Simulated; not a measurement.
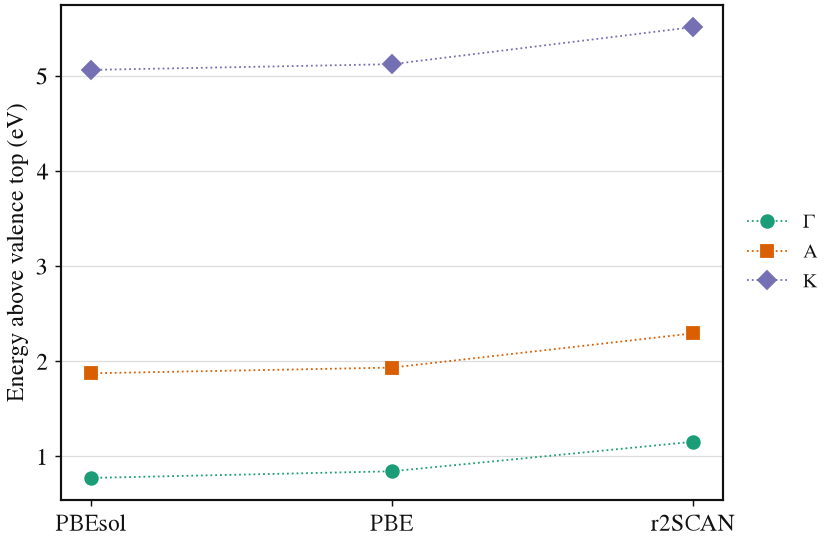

Lowest conduction level at each named k point, counted from the valence-band top at Γ, by several methods on one cell of ZnO, space group P6_3/mmc, 4 atoms in the cell, volume scaled by a factor 1.02; a = 3.310 Å, c = 7.178 Å (hexagonal axes). All runs are without spin-orbit coupling and carry no moments.

> Does r2SCAN shift these levels rigidly from PBE?

The shifts are +0.31 eV at Γ, +0.36 eV at A and +0.39 eV at K, and at points that aren't plotted +0.42 eV (H): over the named points that both runs hold, a spread of 0.11 eV on a mean of 0.37 eV, so one shift describes them only roughly.

> How do the methods rank at Γ?

From low to high: PBEsol 0.77, PBE 0.84, r2SCAN 1.15 eV.

> Do the methods agree on which of these conduction levels is lowest?

Yes: all put it at Γ.

| method | program | Γ (eV) | A (eV) | K (eV) |
| --- | --- | --- | --- | --- |
| PBEsol | LAPW | 0.77 | 1.87 | 5.06 |
| PBE | LAPW | 0.84 | 1.93 | 5.12 |
| r2SCAN | LAPW | 1.15 | 2.29 | 5.51 |

Settings. PBEsol: all-electron LAPW, 9×9×4 k mesh, Fermi-Dirac smearing of 0.05 eV. PBE: all-electron LAPW, 9×9×4 k mesh, Fermi-Dirac smearing of 0.05 eV. r2SCAN: all-electron LAPW, 9×9×4 k mesh, Fermi-Dirac smearing of 0.05 eV.

These are three of the 4 methods that were run on this cell. LDA, GGA and most meta-GGA functionals understate gaps. The usual form of ZnO is wurtzite.

Wall-clock times with 4 atoms in the input: PBEsol single point, 20 s on 2 threads of Arm Neoverse V2; r2SCAN single point, 21 s on 2 threads of Arm Neoverse V2; PBE single point, 27 s on 2 threads of Arm Neoverse V1. The times give a sense of scale, and aren't a controlled comparison. The hosts were shared with other jobs. The program was a development build.
